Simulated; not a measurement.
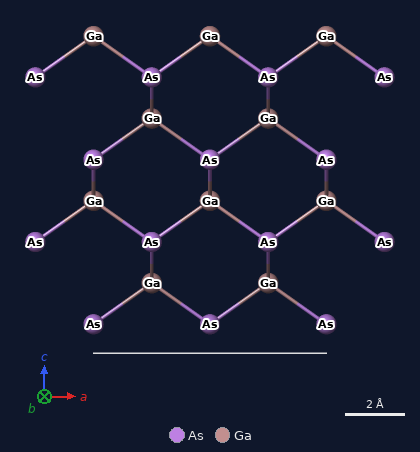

This is the input geometry for a relaxation of a slab of composition GaAs (cut from the F-43m phase). A ball-and-stick model of the 2 × 2 repeat of the cell, outlined in the plane, without the vacuum, seen along the b axis.

Case: (1 0 0) slab, atoms relaxed. The slab is the (1 0 0) face of GaAs.

Computed with DFT PBEsol, scalar-relativistic, plane waves, PAW.

Input file:
```yaml
crystal:
  lattice:
    - [4.0010046525, 0.0, 0.0]
    - [0.0, 4.0010046525, 0.0]
    - [0.0, 0.0, 24.9019813248]
  atoms:
    - { symbol: As, position: [0.0, 0.5, 0.3011808539] }
    - { symbol: Ga, position: [0.5, 0.5, 0.3579863242] }
    - { symbol: As, position: [0.5, 0.0, 0.4147917945] }
    - { symbol: Ga, position: [0.0, 0.0, 0.4715972648] }
    - { symbol: As, position: [0.0, 0.5, 0.5284027352] }
    - { symbol: Ga, position: [0.5, 0.5, 0.5852082055] }
    - { symbol: As, position: [0.5, 0.0, 0.6420136758] }
    - { symbol: Ga, position: [0.0, 0.0, 0.6988191461] }
basis:
  ecutwfc: 420
kpoints:
  mp_grid: { grid: [9, 9, 1] }
hamiltonian:
  xc: pbesol
scf:
  occupations: { method: gaussian, width: 0.05 }
output:
  forces: true
  eigenvalues: true
  write_density: true
  write_potential: true
  elf: true
  volumetric_format: npy
relax:
  adjacent_minimum: "off"
  f_tol: 0.02
  max_steps: 60
efield:
  axis: 3
  dipole_correction: true
  ramp_width: 0.04
```

Command:
```bash
dft run input.yaml --threads 1 --pin off --max-ram 2560MiB --backend cpu --events-out ev --progress --plain --runs-dir out
```

Where does the relaxation end?

Over 2 accepted moves (3 points after the start) the energy falls by 42.3 meV per cell of the calculation. Largest force component: 0.53 eV/Å at the start, 0.019 eV/Å at the end. 1 step only repeated the SCF at the same geometry. The largest move relative to the structure's centre is that of Ga8, 0.10 Å along the normal (+c). Largest moves by element: Ga 0.10 Å, As 0.01 Å. The cell stays as it was. Near-neighbour distances that change, for instance: As7–Ga8 2.450 → 2.512 Å, Ga2–As3 2.450 → 2.480 Å, As1–Ga2 2.450 → 2.428 Å, Ga4–As5 2.450 → 2.466 Å. Bond angles that change, for instance: Ga8–As7–Ga8 109.5° → 105.6°, As7–Ga8–As7 109.5° → 105.6°.

History of the run:

| step | E − E(0), meV/atom | largest force component, eV/Å | note |
| --- | --- | --- | --- |
| 0 | 0.00 | 0.5306 |  |
| 1 | -5.03 | 0.1234 |  |
| 2 | -5.28 | 0.0190 |  |
| 3 | -5.28 | 0.0191 | same geometry, SCF repeated |

The end point in the same view:

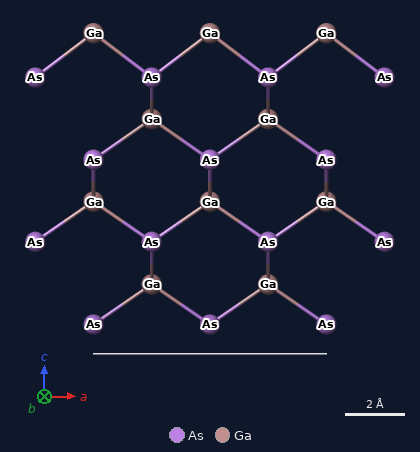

Run time: a run of the PBEsol relaxation behind this (8 atoms in its input) took 5.1 min of wall time on one thread of Arm Neoverse V2, with a peak memory of 0.83 GiB. The host was shared, and the program was a development build.
